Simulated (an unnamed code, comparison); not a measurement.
System: HfTe₃ (monoclinic ZrSe3-type), space group P2_1/m (No. 11).

Calculation (unnamed code): density functional and related methods for the ideal system with static nuclei, beside a published experiment.

The measurement: powder XRD, Rietveld; single-phase polycrystalline, slow cooled.

Settings: LDA: 420 eV, k mesh 6×10×4, own relaxed cell; PBE+D3(BJ): 420 eV, k mesh 6×10×4, own relaxed cell; PBE: 420 eV, k mesh 6×10×4, own relaxed cell; PBEsol: 420 eV, k mesh 6×10×4, own relaxed cell; r2SCAN: 500 eV, k mesh 6×10×4, own relaxed cell.

Describe the result: the volume of the conventional cell by several levels of theory beside the measured value. The cases: LDA; PBE+D3(BJ); PBE; PBEsol; r2SCAN.

The measured value is 228.28 ± 0.02 Å³. Nearest: PBEsol. From nearest to farthest: PBEsol 223.7 (−2.0 %); PBE+D3(BJ) 222.4 (−2.6 %); LDA 216.9 (−5.0 %); r2SCAN 241.4 (+5.7 %); PBE 245.6 (+7.6 %) (values in Å³). The measurement lies within the span of the levels: LDA falls short and PBE overshoots, the usual pattern of over- and underbinding; PBE lacks the dispersion attraction, which the corrected levels supply.

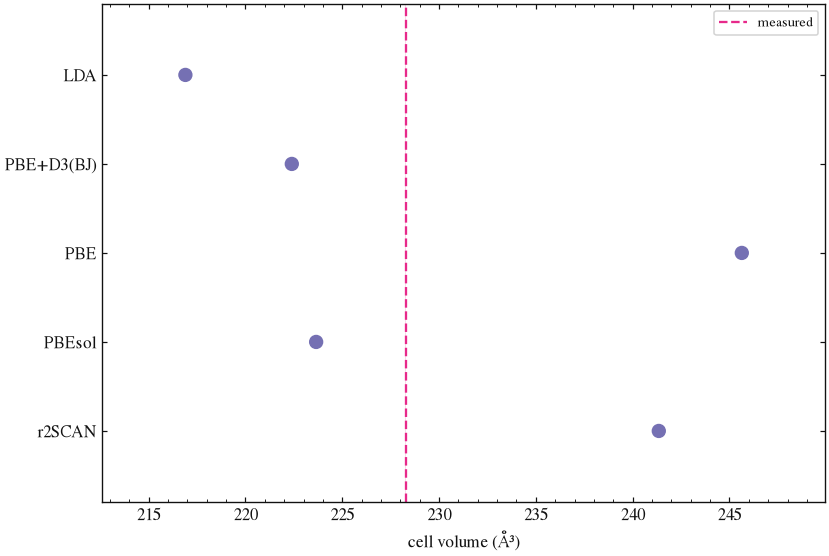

Keep in mind: about the measurement: measurement temperature not stated, presumably room temperature; about the measurement and the calculation: same conventional cell with two formula units.

Notes kept with the whole set of runs made for this paper; some concern runs or levels that aren't shown here:
- The PBE+D3(BJ) cell is sensitive to the k mesh: b moves from 3.747 to 3.832 Å between the 4×6×2 mesh of the earlier, looser relaxation and the final 6×10×4 mesh; a still denser mesh was not tried.
- Cells, moduli and phonons were computed without spin-orbit coupling.

Wall time of the runs with 8 atoms in the input, where recorded: PBE+D3(BJ) single point, 7.2 s; PBE+D3(BJ) cell relaxation (2 runs), 88 s to 4 min each; PBEsol cell relaxation, 3.1 min; LDA cell relaxation, 3.2 min; r2SCAN cell relaxation, 5.5 min; PBE cell relaxation, 5.9 min. They ran on 4 threads of Intel Xeon Platinum 8488C (Sapphire Rapids). This isn't a like-for-like benchmark. The hosts were shared, so the times are rough. The unnamed code was a development build.
